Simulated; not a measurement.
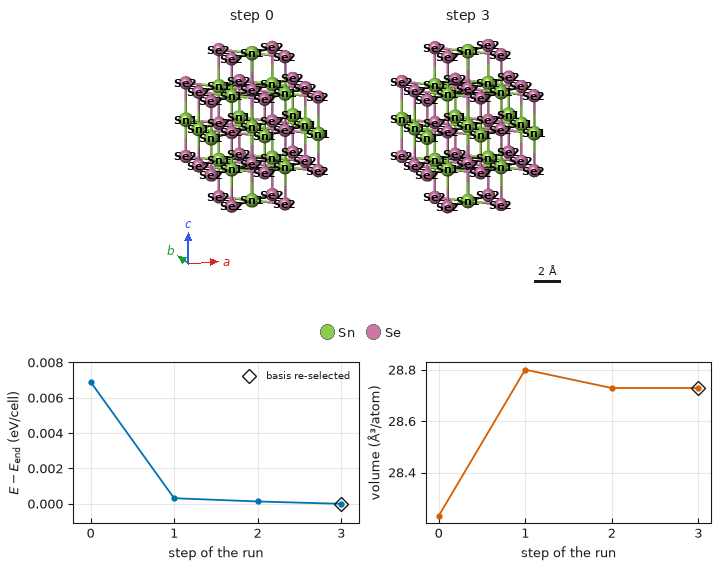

First and last geometry of a relaxation of a crystal of SnSe (set up in I4/mmm), with the history of the run. The picture is a ball-and-stick view of the conventional cell (2 times the calculation's cell), seen slightly off an axis. Lengths and directions refer to the drawn axes.

Case: film's bulk on the substrate's plane, third vector and atoms relaxed.

All numbers below come from an electronic-structure code, DFT PBE, scalar-relativistic, plane waves, PAW.

Input file:
```yaml
crystal:
  lattice:
    - [4.3614332727, 0.0, 0.0]
    - [0.0, 4.3614332727, 0.0]
    - [2.1807166363, 2.1807166363, 2.9681944653]
  atoms:
    - { symbol: Sn, position: [0.0, 0.0, 0.0] }
    - { symbol: Se, position: [0.5, 0.5, 0.0] }
basis:
  ecutwfc: 420
kpoints:
  mp_grid: { grid: [8, 8, 12] }
hamiltonian:
  xc: pbe
scf:
  occupations: { method: gaussian, width: 0.1 }
output:
  forces: true
  stress: true
  eigenvalues: true
relax:
  adjacent_minimum: "off"
  f_tol: 0.01
  max_steps: 50
  cell: { fix: [a, b, gamma], stress_tol: 0.1 }
```

Q: Did the run converge, and what did it change?

A: It converged. Over 2 accepted moves (3 points after the start) the energy falls by 6.9 meV per cell of the calculation. All forces vanish by symmetry, so only the cell relaxes. The pressure goes from −0.50 to −1.41 GPa. The SCF was repeated once at an unchanged geometry on a basis and grid sized afresh for the cell, which shifted the energy by 0.1 meV per cell of the calculation at most. The atoms keep their places relative to the cell (all moves are under 0.005 Å). The volume changes by +1.8 %, with a = b unchanged at 4.361 Å, c 5.936 → 6.041 Å (+1.8 %). Some distances before and after: Sn1–Se2 2.968 → 3.021 Å. The space group, which depends on the tolerance, stays I4/mmm (No. 139). The run took about 40 core-seconds on a shared host.

```json
{"step": "0", "E − E(0), meV/atom": "0.00", "pressure, GPa": "-0.50", "volume, Å³/atom": "28.231", "note": ""}
{"step": "1", "E − E(0), meV/atom": "-3.29", "pressure, GPa": "-1.52", "volume, Å³/atom": "28.801", "note": ""}
{"step": "2", "E − E(0), meV/atom": "-3.39", "pressure, GPa": "-1.41", "volume, Å³/atom": "28.729", "note": ""}
{"step": "3", "E − E(0), meV/atom": "-3.45", "pressure, GPa": "-1.41", "volume, Å³/atom": "28.729", "note": "same geometry, new basis"}
```
